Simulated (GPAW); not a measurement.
# Pt (P6_3/mmc) in GPAW: further runs

Runs on Pt. Level: PBEsol. Tasks: relaxation of cell and atoms.

All numbers are computed with GPAW 26.7.0; they aren't measurements. Logs are shortened: lines on timing, memory, paths and dates and some standing lists are left out, and cuts for length are marked. The log counts tension as positive stress, the text compression.

## (1) The crystal as given

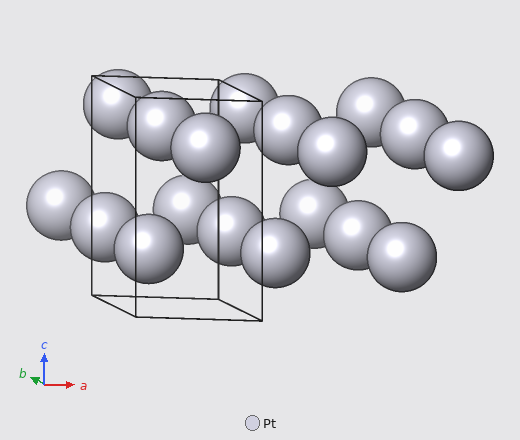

The structure, seen slightly off an axis (platinum light grey).

This isn't the form of Pt at room conditions, which is fcc.

## (2) Relaxation of cell and atoms, PBEsol

Input file run.py:

```python
from ase import Atoms
from ase.filters import FrechetCellFilter
from ase.io import write
from ase.optimize import BFGS
from gpaw import GPAW, PW, setup_paths

setup_paths.insert(0, '.')

atoms = Atoms(['Pt', 'Pt'],
              cell=[[2.7606656158, 0.0, 0.0],
                    [-1.3803328079, 2.3908065546, 0.0],
                    [0.0, 0.0, 4.792134]],
              scaled_positions=[[0.3333333333, 0.6666666667, 0.25],
                                [0.6666666667, 0.3333333333, 0.75]],
              pbc=True)

calc = GPAW(mode=PW(600),
            xc='PBEsol',
            kpts={'size': (8, 8, 4), 'gamma': True},
            occupations={'name': 'fermi-dirac', 'width': 0.05},
            nbands=29,
            convergence={'density': 1e-05, 'forces': 0.0001},
            maxiter=150,
            txt='gpaw.txt')
atoms.calc = calc
opt = BFGS(FrechetCellFilter(atoms), trajectory='relax.traj', logfile='-')
done = opt.run(fmax=0.02, steps=60)
calc.write('gs.gpw')
write('result.traj', atoms)
print('Converged:', done)
print('Cell:', atoms.cell.cellpar().round(4))
print('Volume:', round(atoms.get_volume(), 4))
print(atoms.get_scaled_positions().round(5))
```

Potentials or basis: PAW data sets generated in the run's folder for this functional, pw.

Run with:

```bash
$ gpaw-setup -f PBEsol Pt
$ OMP_NUM_THREADS=1 python run.py
```

gpaw.txt:

```text
__  _  _
 | _ |_)|_||  |
 |__||  | ||/\| - 26.7.0

Input parameters:
  mode=PW(ecut=600.0),
  convergence={'density': 1e-05, 'forces': 0.0001},
  kpts=MonkhorstPack(size=(8, 8, 4), gamma=True),
  maxiter=150,
  nbands=29,
  occupations=Occupations(name='fermi-dirac', width=0.05),
  xc=XC(name='PBEsol')

Diagonalizing LCAO Hamiltonian
Converting LCAO to pw mode

          Pt

        Pt

Atoms  # Å, Bohr magnetons
|   | symbol |         x |        y |        z |    initial magnetic moments |
|---|--------|-----------|----------|----------|-----------------------------|
| 0 |     Pt | -0.000000 | 1.593871 | 1.198033 | ( 0.0000,  0.0000,  0.0000) |
| 1 |     Pt |  1.380333 | 0.796936 | 3.594100 | ( 0.0000,  0.0000,  0.0000) |

Unit cell  # Å
| periodic |         x |        y |        z |  lengths |     angles |
|----------|-----------|----------|----------|----------|------------|
|      yes |  2.760666 | 0.000000 | 0.000000 | 2.760666 |  90.000000 |
|      yes | -1.380333 | 2.390807 | 0.000000 | 2.760666 |  90.000000 |
|      yes |  0.000000 | 0.000000 | 4.792134 | 4.792134 | 120.000000 |

Number of symmetries: 12
Symmetry operations  # r_c * U_cc + t_c -> r_c
|    | kind |            matrix            |
|----|------|------------------------------|
|  0 |  σ   |  1, 1, 0,  0,-1, 0,  0, 0, 1 |
|  1 |  S6  |  1, 1, 0, -1, 0, 0,  0, 0,-1 |
|  2 |  E   |  1, 0, 0,  0, 1, 0,  0, 0, 1 |
|  3 |  C2  |  1, 0, 0, -1,-1, 0,  0, 0,-1 |
|  4 |  C2  |  0, 1, 0,  1, 0, 0,  0, 0,-1 |
|  5 |  C3  |  0, 1, 0, -1,-1, 0,  0, 0, 1 |
|  6 |  S6  |  0,-1, 0,  1, 1, 0,  0, 0,-1 |
|  7 |  σ   |  0,-1, 0, -1, 0, 0,  0, 0, 1 |
|  8 |  σ   | -1, 0, 0,  1, 1, 0,  0, 0, 1 |
|  9 |  i   | -1, 0, 0,  0,-1, 0,  0, 0,-1 |
| 10 |  C3  | -1,-1, 0,  1, 0, 0,  0, 0, 1 |
| 11 |  C2  | -1,-1, 0,  0, 1, 0,  0, 0,-1 |
[... 148 lines left out ...]
|         10 |         7.623 |     2.000 |
|         11 |         7.985 |     2.000 |
|         12 |         7.985 |     2.000 |
|         13 |         9.223 |     2.000 |
|         14 |         9.223 |     2.000 |
|         15 |        10.266 |     2.000 |
[... 8 lines left out ...]
|         24 |        33.917 |     0.000 |
|         25 |        33.917 |     0.000 |
|        ... |               |           |
|         28 |        35.777 |     0.000 |

No gap
No difference between direct/indirect transitions

Stress tensor  # eV/Ang^3
|         x |         y |        z |
|-----------|-----------|----------|
|  0.059628 | -0.000000 | 0.000000 |
| -0.000000 |  0.059628 | 0.000000 |
|  0.000000 |  0.000000 | 0.078327 |

Forces  # eV/Ang
|        x |        y |        z |
|----------|----------|----------|
|  0.00000 |  0.00000 |  0.00000 |  # Pt   0
| -0.00000 | -0.00000 | -0.00000 |  # Pt   1

Interpolating wave functions to new cell

          Pt

        Pt

Atoms  # Å, Bohr magnetons
|   | symbol |         x |        y |        z |    initial magnetic moments |
|---|--------|-----------|----------|----------|-----------------------------|
| 0 |     Pt | -0.000000 | 1.583171 | 1.187480 | ( 0.0000,  0.0000,  0.0000) |
| 1 |     Pt |  1.371067 | 0.791586 | 3.562440 | ( 0.0000,  0.0000,  0.0000) |
[... 171 lines left out ...]
|         10 |         7.928 |     2.000 |
|         11 |         8.309 |     2.000 |
|         12 |         8.309 |     2.000 |
|         13 |         9.568 |     2.000 |
|         14 |         9.568 |     2.000 |
|         15 |        10.610 |     2.000 |
[... 8 lines left out ...]
|         24 |        34.459 |     0.000 |
|         25 |        34.459 |     0.000 |
|        ... |               |           |
|         28 |        36.500 |     0.000 |

No gap
No difference between direct/indirect transitions

Stress tensor  # eV/Ang^3
|        x |         y |         z |
|----------|-----------|-----------|
| 0.026118 |  0.000000 |  0.000000 |
| 0.000000 |  0.026118 | -0.000000 |
| 0.000000 | -0.000000 |  0.048806 |

Forces  # eV/Ang
|        x |        y |        z |
|----------|----------|----------|
| -0.00000 | -0.00000 | -0.00005 |  # Pt   0
|  0.00000 |  0.00000 |  0.00005 |  # Pt   1

Interpolating wave functions to new cell

          Pt

        Pt

Atoms  # Å, Bohr magnetons
|   | symbol |         x |        y |        z |    initial magnetic moments |
|---|--------|-----------|----------|----------|-----------------------------|
| 0 |     Pt | -0.000000 | 1.573473 | 1.174071 | ( 0.0000,  0.0000,  0.0000) |
| 1 |     Pt |  1.362667 | 0.786736 | 3.522218 | ( 0.0000,  0.0000,  0.0000) |
[... 171 lines left out ...]
|         10 |         8.261 |     2.000 |
|         11 |         8.666 |     2.000 |
|         12 |         8.666 |     2.000 |
|         13 |         9.919 |     2.000 |
|         14 |         9.919 |     2.000 |
|         15 |        11.009 |     2.000 |
[... 8 lines left out ...]
|         24 |        35.027 |     0.000 |
|         25 |        35.027 |     0.000 |
|        ... |               |           |
|         28 |        37.244 |     0.000 |

No gap
No difference between direct/indirect transitions

Stress tensor  # eV/Ang^3
|         x |         y |        z |
|-----------|-----------|----------|
| -0.012082 | -0.000000 | 0.000000 |
| -0.000000 | -0.012082 | 0.000000 |
|  0.000000 |  0.000000 | 0.010599 |

Forces  # eV/Ang
|        x |        y |        z |
|----------|----------|----------|
| -0.00000 |  0.00000 | -0.00001 |  # Pt   0
|  0.00000 | -0.00000 |  0.00001 |  # Pt   1

Interpolating wave functions to new cell

          Pt

        Pt

Atoms  # Å, Bohr magnetons
|   | symbol |         x |        y |        z |    initial magnetic moments |
|---|--------|-----------|----------|----------|-----------------------------|
| 0 |     Pt | -0.000000 | 1.575144 | 1.172453 | ( 0.0000,  0.0000,  0.0000) |
| 1 |     Pt |  1.364114 | 0.787572 | 3.517366 | ( 0.0000,  0.0000,  0.0000) |

Unit cell  # Å
| periodic |         x |        y |         z |  lengths |     angles |
|----------|-----------|----------|-----------|----------|------------|
|      yes |  2.728229 | 0.000000 |  0.000000 | 2.728229 |  90.000000 |
|      yes | -1.364114 | 2.362715 | -0.000000 | 2.728229 |  90.000000 |
|      yes | -0.000000 | 0.000000 |  4.689819 | 4.689819 | 120.000000 |

Number of symmetries: 12
Symmetry operations  # r_c * U_cc + t_c -> r_c
|    | kind |            matrix            |
|----|------|------------------------------|
|  0 |  σ   |  1, 1, 0,  0,-1, 0,  0, 0, 1 |
|  1 |  S6  |  1, 1, 0, -1, 0, 0,  0, 0,-1 |
|  2 |  E   |  1, 0, 0,  0, 1, 0,  0, 0, 1 |
|  3 |  C2  |  1, 0, 0, -1,-1, 0,  0, 0,-1 |
|  4 |  C2  |  0, 1, 0,  1, 0, 0,  0, 0,-1 |
|  5 |  C3  |  0, 1, 0, -1,-1, 0,  0, 0, 1 |
|  6 |  S6  |  0,-1, 0,  1, 1, 0,  0, 0,-1 |
|  7 |  σ   |  0,-1, 0, -1, 0, 0,  0, 0, 1 |
|  8 |  σ   | -1, 0, 0,  1, 1, 0,  0, 0, 1 |
|  9 |  i   | -1, 0, 0,  0,-1, 0,  0, 0,-1 |
| 10 |  C3  | -1,-1, 0,  1, 0, 0,  0, 0, 1 |
| 11 |  C2  | -1,-1, 0,  0, 1, 0,  0, 0,-1 |
[... 146 lines left out ...]
|         10 |         8.253 |     2.000 |
|         11 |         8.662 |     2.000 |
|         12 |         8.662 |     2.000 |
|         13 |         9.889 |     2.000 |
|         14 |         9.889 |     2.000 |
|         15 |        11.015 |     2.000 |
[... 8 lines left out ...]
|         24 |        34.994 |     0.000 |
|         25 |        34.994 |     0.000 |
|        ... |               |           |
|         28 |        37.189 |     0.000 |

No gap
No difference between direct/indirect transitions

Stress tensor  # eV/Ang^3
|         x |         y |         z |
|-----------|-----------|-----------|
| -0.009158 |  0.000000 |  0.000000 |
|  0.000000 | -0.009158 | -0.000000 |
|  0.000000 | -0.000000 |  0.009898 |

Forces  # eV/Ang
|        x |        y |        z |
|----------|----------|----------|
|  0.00000 | -0.00000 |  0.00000 |  # Pt   0
| -0.00000 |  0.00000 | -0.00000 |  # Pt   1

Interpolating wave functions to new cell

          Pt

        Pt

Atoms  # Å, Bohr magnetons
|   | symbol |         x |        y |        z |    initial magnetic moments |
|---|--------|-----------|----------|----------|-----------------------------|
| 0 |     Pt | -0.000000 | 1.582457 | 1.162202 | ( 0.0000,  0.0000,  0.0000) |
| 1 |     Pt |  1.370448 | 0.791228 | 3.486610 | ( 0.0000,  0.0000,  0.0000) |
[... 134 lines left out ...]
SCF iterations
|iter     | |      energy | eigst |  dens |force |
|---------|-|-------------|-------|-------|------|
|iter:   1| |  -14.440821 | -1.47 |       |      |
|iter:   2| |  -14.440027 | -4.65 | -2.29 |      |
|iter:   3| |  -14.434972c| -3.98 | -2.32 |      |
|iter:   4| |  -14.434891c| -5.73 | -2.89 |      |
|iter:   5| |  -14.434900c| -6.80 | -3.46 |      |
|iter:   6| |  -14.434900c| -8.22c| -4.50 |      |
|iter:   7| |  -14.434900c| -7.97c| -4.95 |      |
|iter:   8| |  -14.434900c| -8.70c| -5.76c|      |
|iter:   9| |  -14.434900c| -9.45c| -6.25c|-3.84 |
|iter:  10| |  -14.434900c|-10.04c| -6.72c|-4.75c|

Converged in 10 steps
Energy contributions relative to reference atoms: (reference = -1000471.182002)

Energy contributions:
  Kinetic:         -15.027499
  Coulomb:          11.423054
  Zero:             -1.157027
  External:          0.000000
  Xc:               -9.657032
  Entropy:          -0.032793
  Spinorbit:         0.000000
  ----------------------------
  Free energy:     -14.451296
  Extrapolated:    -14.434900

dipole moment: (0.000001, 0.000001, 0.000002)  # |e|*Ang

Fermi level: 11.849
Eigenvalues  # (at kpt = [0.000, 0.000, 0.000])
| band index |      eig [eV] | occ [0-2] |
|------------|---------------|-----------|
|          0 |       -41.013 |     2.000 |
|        ... |               |           |
|         10 |         8.256 |     2.000 |
|         11 |         8.688 |     2.000 |
|         12 |         8.688 |     2.000 |
|         13 |         9.785 |     2.000 |
|         14 |         9.785 |     2.000 |
|         15 |        11.111 |     2.000 |
[... 8 lines left out ...]
|         24 |        34.909 |     0.000 |
|         25 |        34.909 |     0.000 |
|        ... |               |           |
|         28 |        37.010 |     0.000 |

No gap
No difference between direct/indirect transitions

Stress tensor  # eV/Ang^3
|         x |         y |         z |
|-----------|-----------|-----------|
| -0.000324 | -0.000000 |  0.000000 |
|  0.000000 | -0.000324 | -0.000000 |
|  0.000000 | -0.000000 |  0.000067 |

Forces  # eV/Ang
|        x |        y |        z |
|----------|----------|----------|
| -0.00000 |  0.00000 |  0.00002 |  # Pt   0
| -0.00000 | -0.00000 | -0.00002 |  # Pt   1

# Writing to gs.gpw (mode='')
```

Wall time 35 s (1 thread of AMD EPYC 9R45 (Zen 5), shared host); peak memory 0.23 GiB.

Results:

- Free energy: -14.4513 eV
- Relaxed volume: 15.12 Å³/atom
- Relaxed cell: a = 2.741 Å, b = 2.741 Å, c = 4.649 Å, α = 90.00°, β = 90.00°, γ = 120.00°
- Space group after relaxing: P6_3/mmc (No. 194)
- Energy gained by relaxing: 26.6 meV/atom
- Ionic steps: 5
- Pressure after relaxing: 0.0 GPa
- Band gap on the k mesh: none (metal or under the smearing width)

Step by step:
```csv
step,energy change (eV),largest force (eV/Å),pressure (GPa),volume (Å³)
1,0.0000,0.0000,-10.55,31.63
2,-0.0362,0.0000,-5.40,30.93
3,-0.0499,0.0000,0.72,30.21
4,-0.0509,0.0000,0.45,30.23
5,-0.0533,0.0000,0.03,30.25
```

Final structure:
```
Pt
1.0
     2.74090    0.00000    0.00000
    -1.37045    2.37369    0.00000
     0.00000    0.00000    4.64881
Pt
2
Cartesian
  0.0000 1.5825 1.1622
  1.3704 0.7912 3.4866
```

Levels at points of the mesh, in eV from the Fermi level:
| k point | band 13 | band 14 | band 15 | band 16 | band 17 | band 18 | band 19 | band 20 |
| --- | --- | --- | --- | --- | --- | --- | --- | --- |
| (0.00, 0.00, 0.00) | -3.16 | -2.06 | -2.06 | -0.74 | -0.23 | -0.23 | 5.35 | 15.29 |
| (0.00, 0.00, 0.50) | -3.62 | -3.62 | -0.85 | -0.85 | -0.85 | -0.85 | 12.81 | 12.81 |
| (0.50, 0.50, 0.00) | -2.86 | 0.11 | 0.25 | 0.50 | 2.34 | 3.87 | 7.65 | 9.26 |
| (0.50, 0.50, 0.50) | -0.93 | -0.93 | 0.39 | 0.39 | 1.71 | 1.71 | 6.79 | 6.79 |

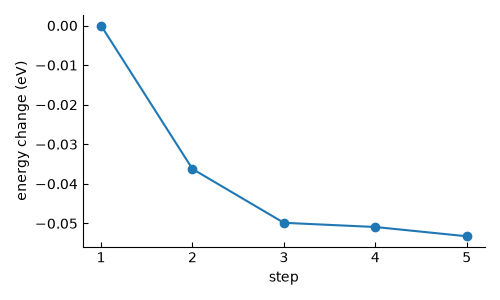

Energy along the run.

Caveat: the grids may change between steps. The run has no spin-orbit coupling, so splittings on Pt are missing.

[end of part 1 of 2]
